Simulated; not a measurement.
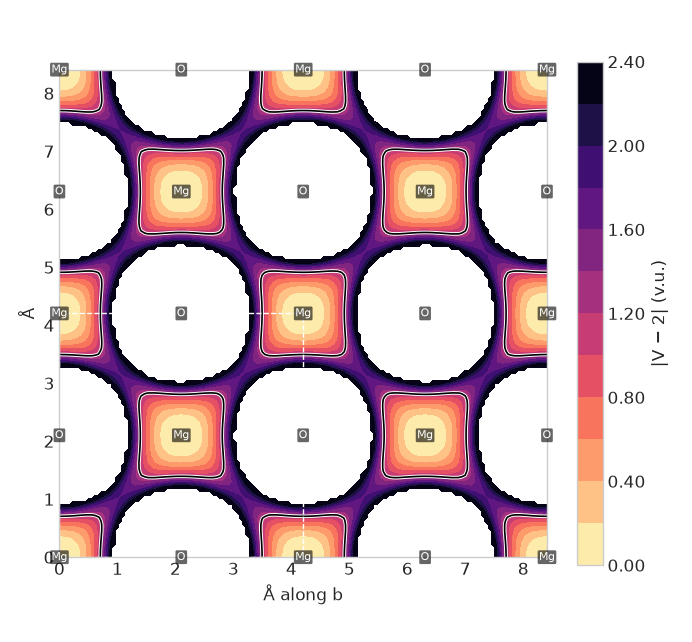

Bond-valence mismatch |V − 2| for Mg2+ in MgO (Fm-3m) on the section x = 0.000 (parallel to b and c; the dashed line is one cell); the black line is the 1.2 v.u. contour, and values above the scale's top are cut off.

At each point the valence sum V of a Mg2+ ion is computed from the anions within 5 Å (s = exp((R0 − d)/b), R0 fitted to published crystal structures with b = 0.37 Å; R0: Mg2+–O 1.677 Å). The other Mg2+ ions are ignored. This is an empirical screen for pathways, not an energy calculation.

The cell is taken from a calculation's input that goes back to an entry of the Crystallography Open Database (an earlier step may have relaxed or displaced it).

```cif
data_structure
_symmetry_space_group_name_H-M 'Fm-3m'
_symmetry_Int_Tables_number 225
_cell_length_a 4.2043
_cell_length_b 4.2043
_cell_length_c 4.2043
_cell_angle_alpha 90.000
_cell_angle_beta 90.000
_cell_angle_gamma 90.000
_cell_volume 74.32
loop_
_atom_site_label
_atom_site_type_symbol
_atom_site_symmetry_multiplicity
_atom_site_Wyckoff_symbol
_atom_site_fract_x
_atom_site_fract_y
_atom_site_fract_z
_atom_site_occupancy
Mg1 Mg 4 a 0.00000 0.00000 0.00000 1
O1 O 4 b 0.50000 0.00000 0.00000 1
```

In the whole crystal, how are the regions below 1.2 v.u. connected (counting the regions that come within 0.6 Å of a Mg site)?

The regions form a three-dimensional network.

At which mismatch do paths open?

From a mismatch of about 0.95 v.u. the regions form a three-dimensional network. These are grid estimates, good to about 0.1 v.u.

What is the valence sum at the Mg sites themselves?

1.95 v.u., against the formal 2.

Run time: a run of the calculation behind this (2 atoms in its input) took 30 s (wall time) on one NVIDIA H100 GPU, with 2 threads of AMD EPYC 7R13 (Zen 3). The host was shared, and the program was a development build.
